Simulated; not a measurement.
## Geometry relaxation, with input and output: Zr7CO16 (part 3 of 3)

Zr7CO16 (defect cell, 24 atoms in the cell); DFT PBE, scalar-relativistic, plane waves, PAW, no spin polarisation; cutoff 420 eV, 2×2×2 k-mesh, Gaussian smearing of 0.02 eV. The structure derives from a Materials Project entry. It belongs to a series of runs on one base structure; here: C_Zr, charge +0, atoms relaxed at the host's cell.

Geometry of the input (Å; fractional positions):
```
-4.2974  0.0000  -5.2918
5.1896  5.2421  -0.0120
5.1896  -5.2421  -0.0120
C  0.2100  0.4452  0.4890
Zr 0.2100  0.9452  0.9890
Zr 0.7100  0.4890  0.9452
Zr 0.7100  0.9890  0.4452
Zr 0.2900  0.0110  0.5548
Zr 0.2900  0.5110  0.0548
Zr 0.7900  0.0548  0.0110
Zr 0.7900  0.5548  0.5110
O  0.1500  0.6943  0.5207
O  0.1500  0.1943  0.0207
O  0.6500  0.0207  0.6943
O  0.6500  0.5207  0.1943
O  0.9755  0.3907  0.1339
O  0.9755  0.8907  0.6339
O  0.5245  0.3661  0.6093
O  0.5245  0.8661  0.1093
O  0.4755  0.1339  0.8907
O  0.4755  0.6339  0.3907
O  0.0245  0.1093  0.3661
O  0.0245  0.6093  0.8661
O  0.3500  0.4793  0.8057
O  0.3500  0.9793  0.3057
O  0.8500  0.8057  0.9793
O  0.8500  0.3057  0.4793
```

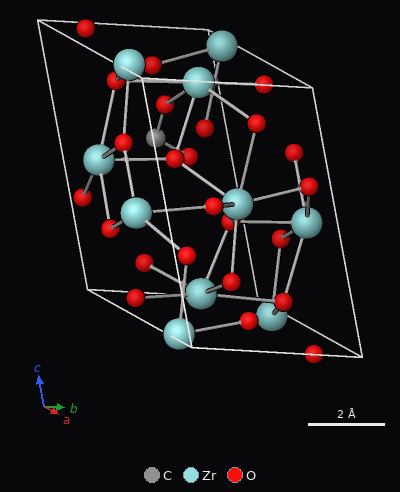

Figure 1. The geometry at step 10 of the log (ball-and-stick view of the cell of the calculation, seen slightly off an axis).

### Output, continued
```
  k-point 3: bands = ["-38.7771", "-38.6743", "-38.6001", "-38.5788", "-38.5302", "-38.4310", "-38.3428", "-17.3316", "-17.2121", "-17.1354", "-17.0523", "-17.0288", "-16.9840", "-16.9226", "-16.8187", "-16.8045", "-16.7526", "-16.7050", "-16.6822", "-16.6323", "-16.6049", "-16.5689", "-16.5524", "-16.5036", "-16.4796", "-16.4180", "-16.3757", "-16.3464", "-13.1936", "-10.3351", "-9.9653", "-8.0641", "-7.6144", "-7.4696", "-7.3375", "-7.1806", "-7.1161", "-6.9846", "-6.8405", "-6.7693", "-6.6758", "-6.5761", "-6.4612", "-6.0728", "0.4627", "1.9652", "2.2267", "2.5933", "4.4865", "4.6056", "4.7766", "4.8235", "4.9079", "5.1785", "5.2350", "5.3325", "5.3597", "5.5234", "5.6453", "5.7801", "5.8650", "5.9713", "6.0771", "6.1606", "6.2363", "6.3669", "6.5175", "6.5791", "6.6505", "6.7793", "6.8782", "6.9662", "7.0425", "7.1707", "7.2805", "7.3901", "7.4398", "7.5073", "7.5963", "7.6802", "7.7786", "7.8903", "7.9833", "8.0828", "8.2056", "8.2393", "8.3663", "8.4633", "8.5505", "8.6746", "8.8603", "9.0228", "12.8943", "13.0144", "13.2899", "13.3447", "13.5195", "13.5813", "13.7967", "13.8322", "13.9492", "14.1052", "14.2827", "14.3639", "14.4538", "14.5506", "14.7797", "14.8270", "14.9691", "15.1813", "15.3289", "15.3754", "15.5042", "15.6735", "15.7588", "15.9618"]
--- Relaxed structure (14 steps of the walk, 13 accepted, 0 SCFs on fresh bases) ---
  F+E_penalty+E_count = -38651.59979624 eV   max|allowed force component| = 1.663e-2 eV/Å
  atoms:
    - { symbol: C, position: [0.14457337292564304, 0.49347040967768613, 0.613486178341967] }
    - { symbol: Zr, position: [0.21146166137485983, 0.9448819920254466, 0.9797174800866365] }
    - { symbol: Zr, position: [0.7183744233980485, 0.48383889466682817, 0.9399376727621114] }
    - { symbol: Zr, position: [0.7124273184399885, 0.975193225442827, 0.43522796170372774] }
    - { symbol: Zr, position: [0.3059370957201167, 0.04077864907425499, 0.5461609330524961] }
    - { symbol: Zr, position: [0.28146933444059835, 0.5090438709914004, 0.06695954319410646] }
    - { symbol: Zr, position: [0.792753346687676, 0.05236129132492062, 0.006682290040350036] }
    - { symbol: Zr, position: [0.7658984254640107, 0.5583860356642611, 0.5020432774552899] }
    - { symbol: O, position: [0.16565840021581443, 0.6606720826206729, 0.5533606075203127] }
    - { symbol: O, position: [0.15150970633472854, 0.1937504348762239, 0.011219122261263842] }
    - { symbol: O, position: [0.6535516816401975, 0.017071105170195666, 0.6849641846638987] }
    - { symbol: O, position: [0.643370260112895, 0.50620645227625, 0.18475749071396816] }
    - { symbol: O, position: [0.9647663966348439, 0.3840364070688947, 0.10825862011578868] }
    - { symbol: O, position: [0.9859425089950682, 0.8818904276108621, 0.6291505999733786] }
    - { symbol: O, position: [0.5421861934399449, 0.3574185805860318, 0.6109607581443516] }
    - { symbol: O, position: [0.512139309535744, 0.8617590330938003, 0.09285065278865878] }
    - { symbol: O, position: [0.47273723265607737, 0.13683618573436862, 0.8804849446677254] }
    - { symbol: O, position: [0.4957235636155788, 0.6504948869619307, 0.382594543064556] }
    - { symbol: O, position: [-0.0029952625994879864, 0.06869837029441003, 0.3434096739798658] }
    - { symbol: O, position: [0.026567417141773936, 0.6096408621018827, 0.8612797957541416] }
    - { symbol: O, position: [0.3200475684489717, 0.48416577121195015, 0.773143829156361] }
    - { symbol: O, position: [0.3714842556393264, 0.9967434699689831, 0.3045089404164636] }
    - { symbol: O, position: [0.8507395934391513, 0.7995381425104661, 0.9703822317653137] }
    - { symbol: O, position: [0.9136761962984292, 0.3331234190454519, 0.5184586683772664] }
```

### Trajectory as extended XYZ (Å, eV, eV/Å), 4 of the 14 frames kept, from step=1 to step=14
```
24
Lattice="-4.2974 0.0000 -5.2918 5.1896 5.2421 -0.0120 5.1896 -5.2421 -0.0120" Properties=species:S:1:pos:R:3:forces:R:3 step=1 energy=-38640.67078
C     3.9458   -0.2296   -1.1226    1.6619  -0.5349   0.5781
Zr    9.1354   -0.2296   -1.1346   -0.0804   0.0356  -0.0526
Zr    4.3919   -2.3915   -3.7745   -0.6025   0.1626   0.0104
Zr    4.3919    2.8506   -3.7745   -0.0449   0.0027  -0.3044
Zr    1.6898   -2.8506   -1.5412    0.4261   0.3981  -0.1380
Zr    1.6898    2.3915   -1.5412    0.6532  -0.3889   0.6780
Zr   -3.0537    0.2296   -4.1811    0.7779   0.0592  -0.3578
Zr    2.1359    0.2296   -4.1931   -0.0095  -0.6406   0.1836
O     5.6606    0.9103   -0.8083   -0.6618  -0.6910  -0.1189
O     0.4711    0.9103   -0.7963   -0.3214  -0.0776  -0.0320
O     0.9171   -3.5313   -3.4482   -0.0478   0.1565  -0.0771
O     0.9171    1.7108   -3.4482    0.0651   0.1844   0.1899
O    -1.4701    1.3459   -5.1686   -0.3634   0.3928   0.1604
O     3.7195    1.3459   -5.1805   -0.2478  -0.0020  -0.0526
O     2.8083   -1.2751   -2.7871   -0.2122  -0.1964  -0.4706
O     2.8083    3.9670   -2.7871    0.0554  -0.1239  -0.0704
O     3.2734   -3.9670   -2.5287    0.0357  -0.1352   0.1173
O     3.2734    1.2751   -2.5287   -0.1531  -0.2939   0.1375
O     2.3622   -1.3459   -0.1352    0.2063   0.2026  -0.0566
O     7.5518   -1.3459   -0.1472    0.0522   0.0648  -0.0077
O     5.1646   -1.7108   -1.8675   -1.0586   1.0434   0.4632
O     5.1646    3.5313   -1.8675   -0.0684   0.1626  -0.0693
O     5.6106   -0.9103   -4.5194    0.0731  -0.0011  -0.1873
O     0.4211   -0.9103   -4.5074   -0.1355   0.2175  -0.5232
24
Lattice="-4.2974 0.0000 -5.2918 5.1896 5.2421 -0.0120 5.1896 -5.2421 -0.0120" Properties=species:S:1:pos:R:3:forces:R:3 step=5 energy=-38646.65403
C     4.5684   -0.4344   -0.8587    6.0379  -2.1352   1.2238
Zr    9.1379   -0.2239   -1.1591   -0.0891  -0.0357  -0.0757
Zr    4.3234   -2.3214   -3.7718   -0.0628  -0.3788  -0.4787
Zr    4.3640    2.8176   -3.8166   -0.7675  -0.5966   0.2008
Zr    1.6768   -2.8109   -1.5998    0.6356   0.7721  -0.2129
Zr    1.7505    2.3629   -1.4891    1.0840  -0.7782  -0.3299
Zr   -3.0227    0.2400   -4.2277    0.1982  -0.0838  -0.0753
Zr    2.1425    0.2268   -4.0862    0.9802   0.7629   0.8799
O     5.6119    0.7540   -0.7962   -3.3508  -3.0932  -0.3117
O     0.4250    0.9652   -0.7950   -0.1572   0.0139   0.0639
O     0.8636   -3.5612   -3.4595   -0.0594  -0.0678   0.0324
O     0.8880    1.7561   -3.3674   -0.2947   0.0062  -0.0221
O    -1.5974    1.5075   -5.0792   -0.0215   0.3083   0.1948
O     3.5904    1.3785   -5.1851   -0.2138  -0.0801  -0.0091
O     2.6109   -1.4549   -2.9795   -0.0054  -0.0916   0.0359
O     2.8091    3.9288   -2.8394   -0.0335   0.0604  -0.0353
O     3.2455   -3.9866   -2.5056   -0.0320   0.0280   0.1114
O     3.2789    1.1914   -2.4654   -0.7718   0.7218  -0.7182
O     2.4877   -1.2832   -0.2341   -0.4099  -0.2860   0.1784
O     7.5460   -1.2573   -0.2024    0.0569   0.1189  -0.0178
O     5.0560   -1.5410   -1.7547   -2.1076   3.9286   2.8992
O     5.1647    3.5623   -1.9446    0.0850   0.0326   0.0527
O     5.6270   -0.9276   -4.5669   -0.0980  -0.0630   0.0435
O     0.4321   -0.8888   -4.6046   -0.6022   0.9364  -3.6303
24
Lattice="-4.2974 0.0000 -5.2918 5.1896 5.2421 -0.0120 5.1896 -5.2421 -0.0120" Properties=species:S:1:pos:R:3:forces:R:3 step=10 energy=-38651.56992
C     5.1100   -0.6220   -0.7656    0.2132  -0.3374  -0.0591
Zr    9.0979   -0.1969   -1.1490   -0.1254   0.1252   0.0267
Zr    4.3042   -2.3910   -3.8322   -0.0206   0.0217   0.1081
Zr    4.2633    2.8268   -3.7992   -0.0937  -0.0445   0.1731
Zr    1.7365   -2.6627   -1.6230   -0.0067   0.0496  -0.0738
Zr    1.7616    2.3412   -1.5108    0.2038  -0.2274   0.0703
Zr   -3.0897    0.2399   -4.2016   -0.1023  -0.0050   0.0230
Zr    2.2181    0.2940   -4.0592    0.0051  -0.0055   0.0754
O     5.5767    0.5549   -0.8699    0.1963   0.8108  -0.1671
O     0.3999    0.9719   -0.7925    0.0483   0.0341  -0.0266
O     0.8273   -3.5151   -3.4498    0.0060   0.0195  -0.0397
O     0.8144    1.6825   -3.4067    0.0112  -0.0049  -0.0054
O    -1.6057    1.4671   -5.1163    0.0119  -0.0512  -0.0763
O     3.5950    1.3388   -5.2247    0.0694  -0.0573  -0.1300
O     2.7047   -1.3502   -2.8979   -0.0800   0.0231   0.0885
O     2.7572    4.0155   -2.7385    0.0403   0.0214   0.0148
O     3.2435   -3.9165   -2.5140    0.0363   0.0256  -0.0154
O     3.2254    1.3929   -2.6261   -0.0229   0.1433  -0.0377
O     2.1567   -1.4244   -0.0059    0.0633  -0.0319   0.0081
O     7.5263   -1.2932   -0.1742   -0.0523  -0.1103   0.0449
O     5.1615   -1.5022   -1.6989   -0.2315  -0.1557  -0.1605
O     5.1610    3.6260   -1.9733    0.0485  -0.0560  -0.1033
O     5.5391   -0.9101   -4.5247    0.0406   0.0886  -0.0365
O     0.4956   -0.9674   -4.8348   -0.2583  -0.2752   0.2985
24
Lattice="-4.2974 0.0000 -5.2918 5.1896 5.2421 -0.0120 5.1896 -5.2421 -0.0120" Properties=species:S:1:pos:R:3:forces:R:3 step=14 energy=-38651.59980
C     5.1233   -0.6291   -0.7783    0.0005  -0.0166  -0.0092
Zr    9.0791   -0.1826   -1.1421   -0.0053   0.0017   0.0016
Zr    4.3016   -2.3909   -3.8185   -0.0068   0.0015   0.0025
Zr    4.2579    2.8305   -3.7869   -0.0002   0.0107  -0.0072
Zr    1.7312   -2.6493   -1.6260    0.0008   0.0007  -0.0003
Zr    1.7796    2.3174   -1.4964    0.0026  -0.0082   0.0012
Zr   -3.1004    0.2395   -4.1958    0.0018  -0.0029   0.0008
Zr    2.2118    0.2954   -4.0657    0.0032  -0.0005   0.0010
O     5.5884    0.5625   -0.8912    0.0019   0.0045   0.0116
O     0.4126    0.9568   -0.8042    0.0017   0.0045  -0.0011
O     0.8347   -3.5011   -3.4668   -0.0027   0.0004  -0.0019
O     0.8210    1.6851   -3.4128   -0.0027  -0.0007  -0.0015
O    -1.5912    1.4456   -5.1112    0.0042   0.0053  -0.0016
O     3.6046    1.3249   -5.2355    0.0021  -0.0077   0.0026
O     2.6955   -1.3291   -2.8807    0.0021  -0.0018  -0.0023
O     2.7531    4.0307   -2.7216   -0.0043  -0.0022   0.0018
O     3.2479   -3.8983   -2.5138    0.0012  -0.0010  -0.0020
O     3.2309    1.4044   -2.6356   -0.0001   0.0027   0.0046
O     2.1515   -1.4401    0.0109    0.0006   0.0046   0.0036
O     7.5193   -1.3191   -0.1582   -0.0045  -0.0023  -0.0044
O     5.1495   -1.5148   -1.7087   -0.0005   0.0038  -0.0023
O     5.1565    3.6287   -1.9814    0.0026  -0.0008  -0.0003
O     5.5291   -0.8956   -4.5231    0.0010  -0.0014   0.0001
O     0.4929   -0.9715   -4.8452    0.0008   0.0057   0.0024
```

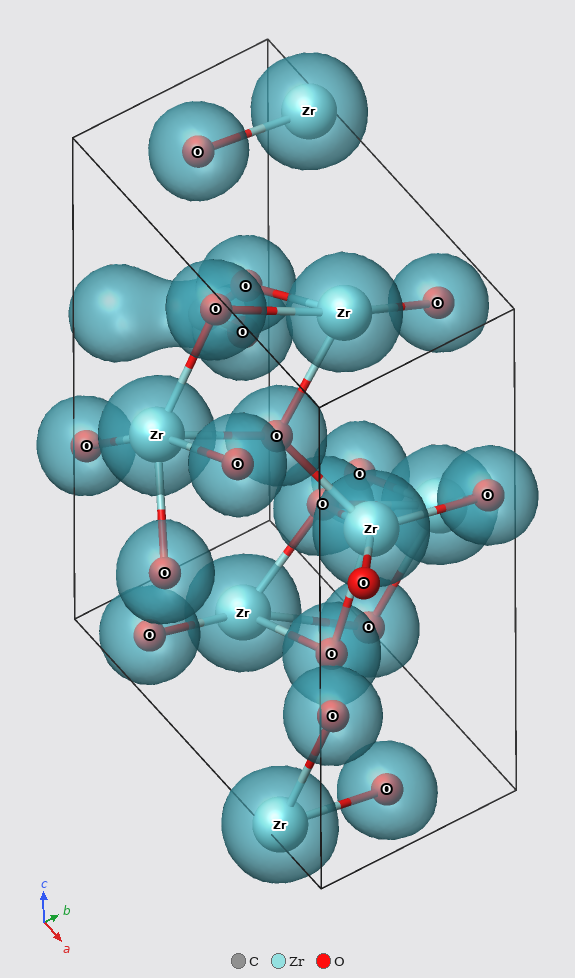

Figure 2. Isosurface of the valence electron density at 1 e/Å³ (cyan), seen slightly off an axis. Sticks mark near contacts. The outline is the calculation cell. At this value the density breaks into separate islands; it holds about 65 % of the electrons treated as valence (semicore included). It is pinched off along the Zr–O (2.04 Å), Zr–O (2.09 Å) and Zr–O (2.14 Å) contacts. On the grid the lowest density along these lines, outside the cores, is 2.7 e/Å³ (C–O, 1.28 Å), 0.77 e/Å³ (Zr–O, 2.04 Å), 0.69 e/Å³ (Zr–O, 2.09 Å) and 0.6 e/Å³ (Zr–O, 2.14 Å). The plotted fields are those of the smooth pseudo-waves, so they aren't physical inside the PAW spheres.

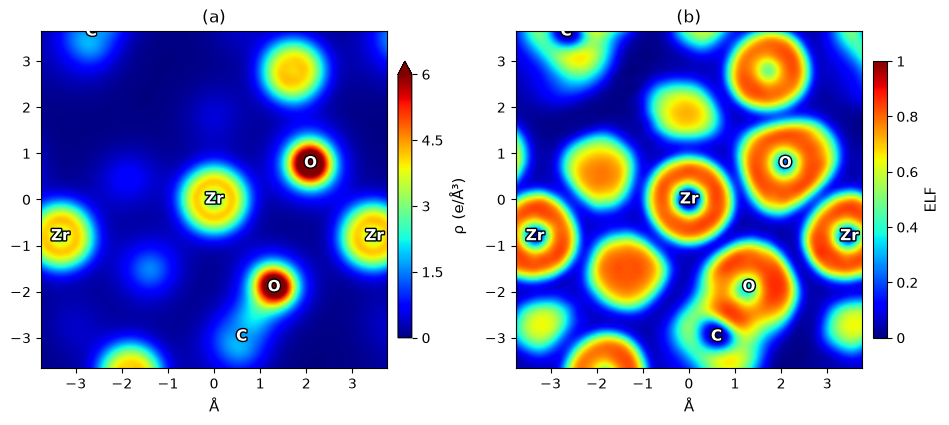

Figure 3. (a) valence pseudo-density; (b) electron localisation function on the (010) plane of the calculation cell. Zr–O (2.11 Å): ρ at the midpoint is about 0.66 e/Å³; the ELF peaks at about 0.85 in the valence shell of O, 0.6 Å from its nucleus, and drops to about 0.20 between the two atoms. Zr–O (2.23 Å): ρ is about 0.49 e/Å³ halfway; the ELF peaks at about 0.85 in the valence shell of O, 0.6 Å from its nucleus, and drops to about 0.15 between the two atoms. Away from the nuclei the density in this plane falls to 0.02 e/Å³ at its lowest. The strong features right at Zr lie inside the PAW spheres (semicore, d or f shells) and say nothing about bonding.

Run time: the PBE relaxation behind this (24 atoms in its input) took 47 s (wall time) on 8 threads of Arm Neoverse V2, with a peak memory of 0.85 GiB. Command: `dft run input.yaml --threads 8 --pin off --max-ram 16384MiB --backend cpu --events-out ev --progress --plain --runs-dir out`. The machine was shared, and the program was a development build.
